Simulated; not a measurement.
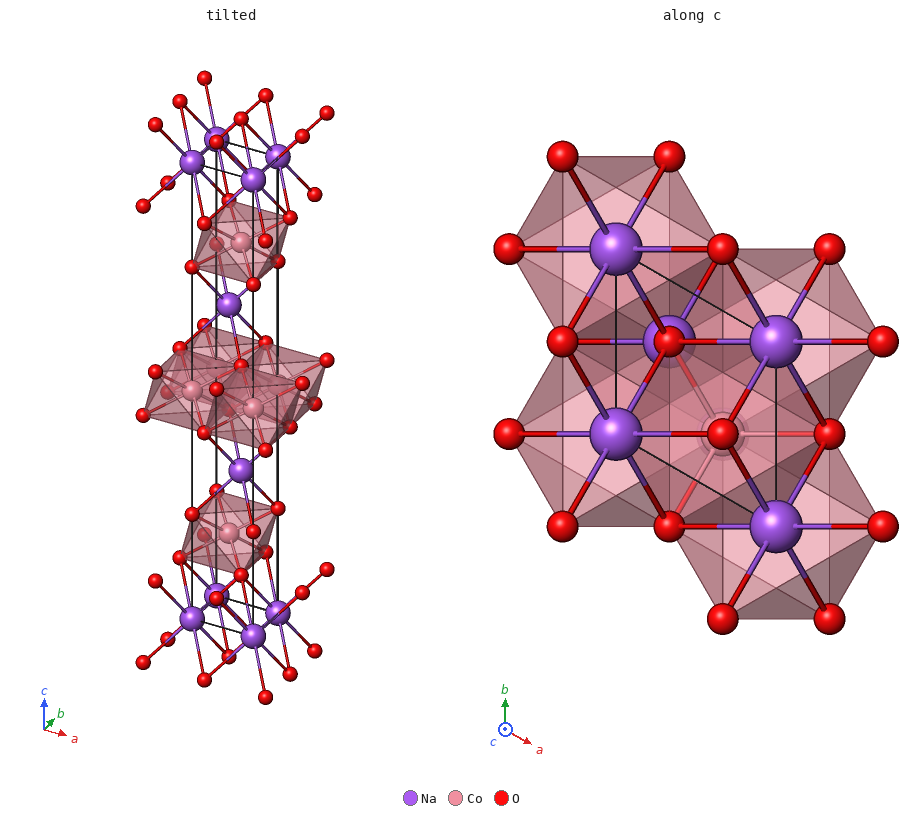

An orthographic polyhedral view of the structure, slightly off an axis and along the c axis. The parallelepiped is the conventional unit cell. Some neighbours outside the box are added.

NaCoO2, α-NaFeO₂ type, space group R-3m (No. 166), a = 2.917 Å, b = 2.917 Å, c = 15.672 Å, α = 90.00°, β = 90.00°, γ = 120.00°. Provenance: a structure listed in the Materials Project. The cell was then strained or its atoms displaced on purpose. The program was used for an electronic-structure calculation on it.

This one geometry was computed with an electronic-structure code (DFT, plane waves, PAW) at three levels of theory: HSE06, r2SCAN and PBE. It was relaxed with r2SCAN and then strained.

**Which level gives the highest pressure at this volume, and what does that say about its equilibrium volume?**

Highest: PBE (0.6 GPa), which points to the largest equilibrium volume. Lowest, with the smallest volume: HSE06 (-6.9 GPa). Levels within 0.5 GPa of each other can't be told apart.

**How does the band gap change with the level of theory?**

PBE: a gap of 0.91 eV, indirect; r2SCAN: a gap of 1.70 eV, indirect; HSE06: a gap of 4.01 eV, indirect.

**Collect the results in a table.**

| level | cutoff (eV) | k-mesh of the run's cell | gap (eV) | pressure (GPa) |
| --- | --- | --- | --- | --- |
| HSE06 | 420 | 8×8×8 | 4.01 | -6.9 |
| r2SCAN | 500 | 10×10×10 | 1.70 | -5.5 |
| PBE | 420 | 10×10×10 | 0.91 | 0.6 |

Gaps are taken on the k-mesh or band path of each run.

Wall-clock times with 4 atoms in the input: PBE single point, 1.9 s; r2SCAN single point, 4.7 s; HSE06 single point, 2.9 min. They ran on 4 threads of Arm Neoverse V1. Launch command: `dft run input.yaml --threads 4 --pin off --max-ram 4608MiB --backend cpu --events-out ev --progress --plain --runs-dir out`. This isn't a like-for-like benchmark. The hosts were shared, and the program was a development build.
